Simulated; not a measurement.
Band-structure calculation of HfS₂ (part 2 of 2)

The same run, continued: HfS₂ (P-3m1, 3 atoms in the cell); DFT, HSE06, plane waves, PAW, no spin polarisation; cutoff 420 eV, 6×6×4 k-mesh, fixed occupations. The structure derives from a Materials Project entry. The geometry comes from this level: r2scan-rvv10 (a point of a series of strains). It belongs to a series of runs on one base structure; here: uniaxial_z strain -3.5%.

Geometry of the input (Å; fractional positions):
```
3.6302  0.0000  0.0000
-1.8151  3.1439  0.0000
0.0000  0.0000  5.6724
Hf 0.0000  0.0000  0.0000
S  0.6667  0.3333  0.7478
S  0.3333  0.6667  0.2522
```

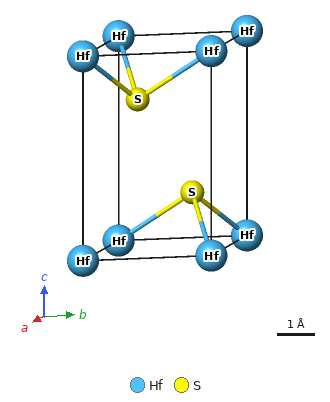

**Figure 1.** The structure as given in the input (ball-and-stick view of the cell of the calculation, seen slightly off an axis).

Output, continued:
```
  k-point 1: bands = ["-56.1912", "-23.5010", "-23.3584", "-23.3584", "-6.1821", "-6.1413", "-6.1246", "-6.1246", "-6.1176", "-6.1176", "-6.1034", "-5.4059", "-3.6990", "4.2509", "5.9123", "5.9123", "8.2545", "8.8604", "8.8604", "11.9232", "11.9232", "12.8991", "15.7633"]
  k-point 2: bands = ["-56.1912", "-23.5011", "-23.3584", "-23.3584", "-6.1847", "-6.1413", "-6.1246", "-6.1246", "-6.1176", "-6.1176", "-6.1034", "-5.1950", "-4.0256", "5.2306", "5.9476", "5.9476", "6.9582", "8.7558", "8.7558", "11.8863", "11.8863", "12.9600", "16.1213"]
  k-point 23: bands = ["-56.1820", "-23.5283", "-23.5283", "-23.4482", "-6.1367", "-6.1367", "-6.1319", "-6.1263", "-6.1248", "-6.1248", "-6.1108", "-3.7153", "-3.7153", "4.8220", "4.8220", "4.9684", "6.4553", "7.1214", "7.1214", "12.8561", "13.4471", "13.4471", "16.5051"]
```

File bands.tsv:
```
# k_distance	band_0	band_1	band_2	band_3	band_4	band_5	band_6	band_7	band_8	band_9	band_10	band_11	band_12	band_13	band_14	band_15	band_16	band_17	band_18	band_19	band_20	band_21	band_22
# fermi_ev = 9.317300
# lock_threshold_ev = 1e-6
# [0, 0, 0] at k_distance = 0.000000
# [0.5, 0, 0] at k_distance = 0.999271
# [0.3333333333, 0.3333333333, 0] at k_distance = 1.576200
# [0, 0, 0.5] at k_distance = 2.856095
# [0.5, 0, 0.5] at k_distance = 3.855366
# [0.3333333333, 0.3333333333, 0.5] at k_distance = 4.432296
# [0, 0.25, 0.25] at k_distance = 5.244188
# [0, 0.5, 0.5] at k_distance = 5.815433
# levels_relative_to = fermi_ev
# free_energy_ev = -17531.818174
# largest_residual_norms_ev = 8.525e-5 2.382e-4 3.608e-4 3.607e-4 1.296e-3 2.542e-3 2.499e-3 2.895e-3 2.112e-3 2.001e-3 1.587e-3 2.959e-4 3.968e-4 4.111e-4 5.366e-4 4.720e-4 7.521e-4 8.818e-4 1.171e-3 1.140e-3 1.080e-3 1.238e-3 1.425e-3
0.000000	-65.508467	-32.818104	-32.675723	-32.675723	-15.495945	-15.458616	-15.441891	-15.441891	-15.434897	-15.434897	-15.420675	-14.877673	-12.737037	-5.678118	-3.438699	-3.438699	-0.350211	-0.350211	0.000000	2.642024	2.642024	3.411502	6.137104
0.999271	-65.500318	-32.921204	-32.770664	-32.731603	-15.479880	-15.449393	-15.446215	-15.443345	-15.434998	-15.429487	-15.428068	-13.376738	-12.911315	-5.671272	-3.414266	-3.029796	-3.024683	-2.589409	-1.875046	1.744964	4.910668	4.930772	7.257926
1.576200	-65.499312	-32.845722	-32.845722	-32.765435	-15.454088	-15.454088	-15.449151	-15.443621	-15.442173	-15.442173	-15.428127	-13.029000	-13.029000	-4.822295	-4.207859	-4.207859	-2.696743	-2.696743	-2.064969	3.219250	4.525281	4.525281	6.518191
2.856095	-65.508475	-32.818393	-32.675724	-32.675724	-15.501996	-15.458629	-15.441929	-15.441929	-15.434862	-15.434862	-15.420680	-14.512339	-13.342932	-4.086684	-3.369693	-3.369693	-2.359112	-0.561494	-0.561494	2.568954	2.568954	3.642731	6.803999
3.855366	-65.500320	-32.920968	-32.770690	-32.731746	-15.478573	-15.449424	-15.445876	-15.443338	-15.434908	-15.429485	-15.428075	-13.508519	-12.731993	-5.848349	-4.320735	-3.281661	-2.817122	-1.479525	-1.116118	1.652036	4.890626	4.988181	6.316219
4.432296	-65.499315	-32.845572	-32.845572	-32.765463	-15.453972	-15.453972	-15.449178	-15.443597	-15.442068	-15.442068	-15.428128	-13.032608	-13.032608	-4.495310	-4.495310	-4.348911	-2.861979	-2.195908	-2.195908	3.538842	4.129762	4.129762	7.187818
5.244188	-65.504407	-32.801533	-32.793003	-32.703897	-15.474779	-15.457639	-15.453910	-15.440377	-15.436979	-15.435895	-15.429989	-14.037974	-13.020010	-4.917849	-3.814939	-3.220057	-3.097455	-1.266839	-0.559052	2.183981	3.996579	4.672217	5.849485
5.815433	-65.500320	-32.920968	-32.770690	-32.731746	-15.478573	-15.449424	-15.445876	-15.443338	-15.434908	-15.429485	-15.428075	-13.508519	-12.731993	-5.848349	-4.320735	-3.281661	-2.817122	-1.479525	-1.116118	1.652036	4.890626	4.988181	6.316219
```

File rho_z.tsv:
```
# z_ang	rho[e/angstrom^3]
# format = dft-planar-average/11
# lattice	3.630245047	-0.000000000	0.000000000
# lattice	-1.815122523	3.143884433	0.000000000
# lattice	0.000000000	0.000000000	5.672363695
# sites	3
# site	72	0.000000000	0.000000000	0.000000000
# site	16	1.815122523	1.047961478	4.241930444
# site	16	0.000000000	2.095922955	1.430433252
0.000000	2.404618e0
0.141809	2.225766e0
0.283618	1.775227e0
0.425427	1.248776e0
0.567236	8.228410e-1
0.709045	5.681047e-1
0.850855	4.559533e-1
0.992664	4.187338e-1
1.134473	4.022917e-1
1.276282	3.845769e-1
1.418091	3.662354e-1
1.559900	3.510780e-1
1.701709	3.341506e-1
1.843518	3.050878e-1
1.985327	2.592774e-1
2.127136	2.031652e-1
2.268945	1.488059e-1
2.410755	1.053616e-1
2.552564	7.577561e-2
2.694373	5.906512e-2
2.836182	5.369658e-2
2.977991	5.906512e-2
3.119800	7.577561e-2
3.261609	1.053616e-1
3.403418	1.488059e-1
3.545227	2.031652e-1
3.687036	2.592774e-1
3.828845	3.050878e-1
3.970655	3.341506e-1
4.112464	3.510780e-1
4.254273	3.662354e-1
4.396082	3.845769e-1
4.537891	4.022917e-1
4.679700	4.187338e-1
4.821509	4.559533e-1
4.963318	5.681047e-1
5.105127	8.228410e-1
5.246936	1.248776e0
5.388746	1.775227e0
5.530555	2.225766e0
```

File v_z.tsv:
```
# z_ang	v_es[eV]	v_tot[eV]
# format = dft-planar-average/11
# xc	hse06
# density_cutoff_ev	1680
# datasets	Hf=:simpson_from_first_knot:soft:fock:shift=0	S=:simpson_from_first_knot:soft:fock:shift=0
# lattice	3.630245047	-0.000000000	0.000000000
# lattice	-1.815122523	3.143884433	0.000000000
# lattice	0.000000000	0.000000000	5.672363695
# sites	3
# site	72	0.000000000	0.000000000	0.000000000
# site	16	1.815122523	1.047961478	4.241930444
# site	16	0.000000000	2.095922955	1.430433252
0.000000	-6.058488e-1	-1.122933e1
0.141809	-4.411412e-1	-1.096791e1
0.283618	6.879385e-2	-1.020304e1
0.425427	9.357077e-1	-9.026019e0
0.567236	2.016360e0	-7.672516e0
0.709045	2.868113e0	-6.607614e0
0.850855	3.237951e0	-6.052387e0
0.992664	3.335408e0	-5.863688e0
1.134473	3.526056e0	-5.726901e0
1.276282	3.931062e0	-5.395941e0
1.418091	4.466485e0	-4.809450e0
1.559900	5.127782e0	-3.892306e0
1.701709	6.022366e0	-2.557980e0
1.843518	7.359769e0	-6.793856e-1
1.985327	9.224955e0	1.739573e0
2.127136	1.127588e1	4.352578e0
2.268945	1.294060e1	6.590842e0
2.410755	1.398253e1	8.191496e0
2.552564	1.457935e1	9.262884e0
2.694373	1.489857e1	9.881572e0
2.836182	1.499671e1	1.008220e1
2.977991	1.489857e1	9.881572e0
3.119800	1.457935e1	9.262884e0
3.261609	1.398253e1	8.191496e0
3.403418	1.294060e1	6.590842e0
3.545227	1.127588e1	4.352578e0
3.687036	9.224955e0	1.739573e0
3.828845	7.359769e0	-6.793856e-1
3.970655	6.022366e0	-2.557980e0
4.112464	5.127782e0	-3.892306e0
4.254273	4.466485e0	-4.809450e0
4.396082	3.931062e0	-5.395941e0
4.537891	3.526056e0	-5.726901e0
4.679700	3.335408e0	-5.863688e0
4.821509	3.237951e0	-6.052387e0
4.963318	2.868113e0	-6.607614e0
5.105127	2.016360e0	-7.672516e0
5.246936	9.357077e-1	-9.026019e0
5.388746	6.879385e-2	-1.020304e1
5.530555	-4.411412e-1	-1.096791e1
```

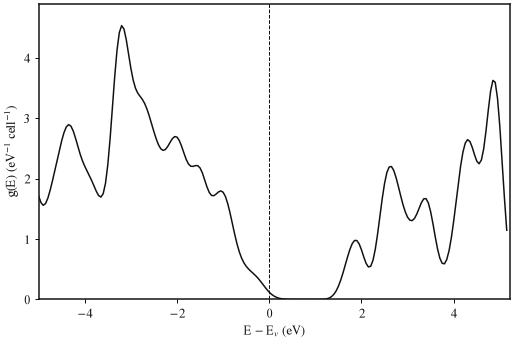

**Figure 2.** Density of states (the curve is built from the levels of the k mesh with Gaussians 0.4 eV wide, which also blur the band edges), with energies from the valence-band top. There is a gap of 1.65 eV on the k-point mesh. Small ripples come from the finite k-point mesh.

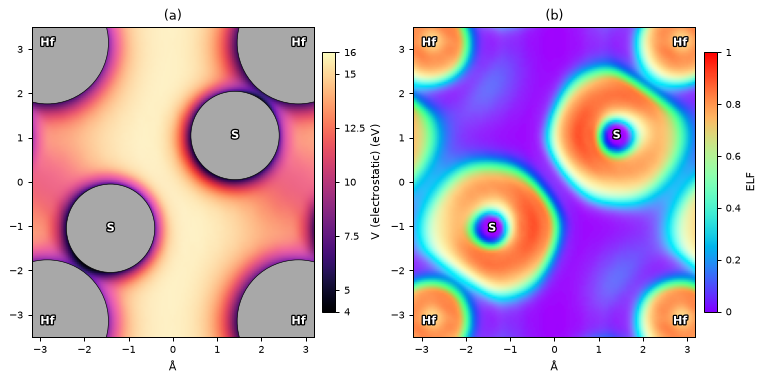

**Figure 3.** (a) electrostatic potential (local pseudopotential plus Hartree) felt by an electron; (b) electron localisation function on the (110) plane of the conventional cell. Grey discs, where drawn, cover atomic cores. Atoms in the plane: Hf and S. Hf–S (2.54 Å): the ELF is about 0.40 at the midpoint. The strong features right at Hf lie inside the PAW spheres (semicore, d or f shells) and say nothing about bonding. Outside the cores the potential energy rises away from the atoms and is highest about 2.0 Å from the nearest atoms; outside the discs it spans about 11 eV, and its zero is arbitrary. The plotted fields are those of the smooth pseudo-waves, so they aren't physical inside the PAW spheres.

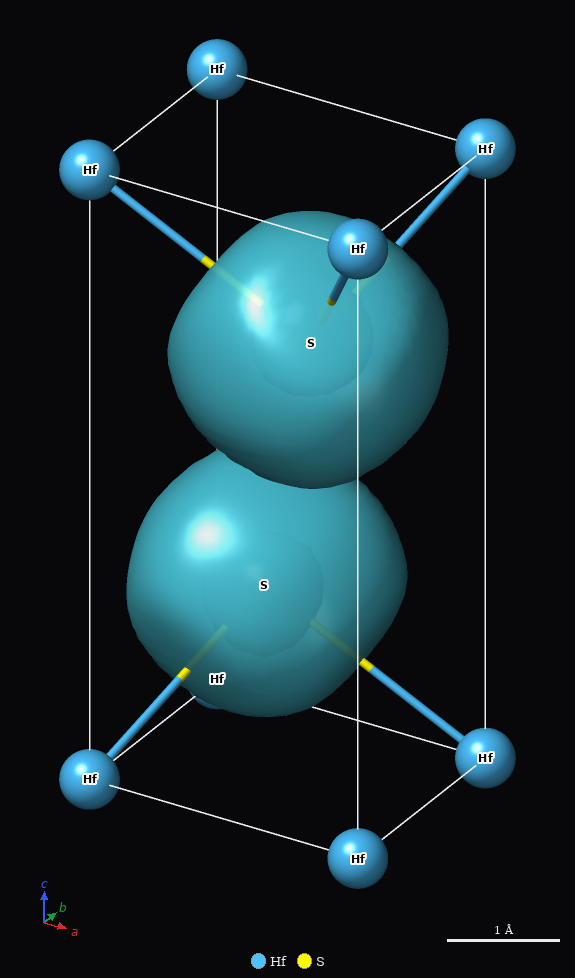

**Figure 4.** Isosurface of the electron localisation function at 0.7 (cyan), seen slightly off an axis. Core shells and regions of very low density are left out. Sticks mark near contacts. The outline is the cell set on symmetry axes. Profiles from the grid: Hf–S (2.54 Å): the ELF is about 0.40 at the midpoint.

Key numbers:

- outcome: converged
- space group (tolerance 0.01 Å): P-3m1 (164)
- electrons treated: 38
- free energy: −17531.8182 eV
- Fermi energy: 9.317 eV
- gap on the k-point mesh: 1.65 eV
- pressure: 2.16 GPa
- largest force (length of the vector): 0.051 eV/Å
- hardware: 4 threads of Arm Neoverse N1, 98 GiB of memory available, shared host
- wall time: 96 s (CPU time 5.8 min)
- peak memory: 1.5 GiB

Notes:

Warnings of the run: the exchange loop's threshold is looser than advised for the stress; the SCF threshold is looser than advised for the printed stress. Spin–orbit coupling is left out, which matters for Hf.
